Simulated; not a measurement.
Consider this structure.

```
P As
1.0
     3.90965    0.00000    0.00000
     0.00000    3.59455    0.00000
    -0.43204    0.00000    5.24661
P As
2 2
Direct
  0.81085 0.25000 0.48377
  0.18915 0.75000 0.51623
  0.27582 0.75000 0.97790
  0.72418 0.25000 0.02210
```

> Characterise the structure given above.

The solid is AsP. The structure has P2_1/m (No. 11) symmetry and a primitive monoclinic lattice. Cell content 2 As, 2 P; Z = 2. The P atoms are each bonded to two P and one As in a trigonal pyramidal arrangement (2.32 Å to P, 2.43 Å to As). Each As atom has two As and one P in a trigonal pyramidal arrangement (2.51 Å to As, 2.43 Å to P) around it. The contacts within bonding distance build AsP layers parallel to (10-1).

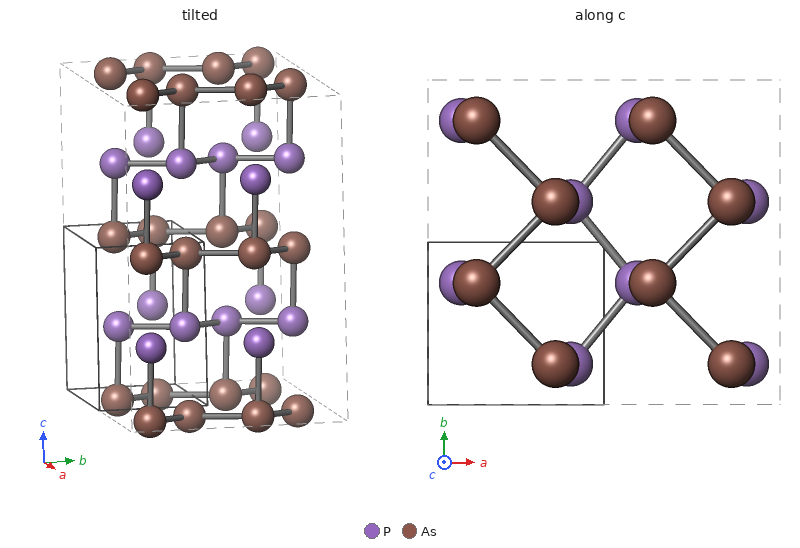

Ball-and-stick representation of a periodic structure, projected slightly off an axis and along the c axis. Shown are 2×2×2 repeats of the conventional unit cell, one of them outlined in solid lines. Colours: arsenic brown, phosphorus purple.

The cell started as a measured structure from the Crystallography Open Database, with elements exchanged, so it need not be a known form of the compound. What is shown is the relaxed result from the program, DFT PBE+D3(BJ), scalar-relativistic, plane waves, PAW.

The PBE+D3(BJ) cell relaxation behind this (4 atoms in its input) took 2.7 min of wall time on one thread of Intel Xeon 6975P-C (Granite Rapids), with a peak memory of 0.84 GiB. The command was `dft run input.yaml --threads 1 --pin off --max-ram 2560MiB --backend cpu --events-out ev --progress --plain --runs-dir out`. The host was shared, and the program was a development build.
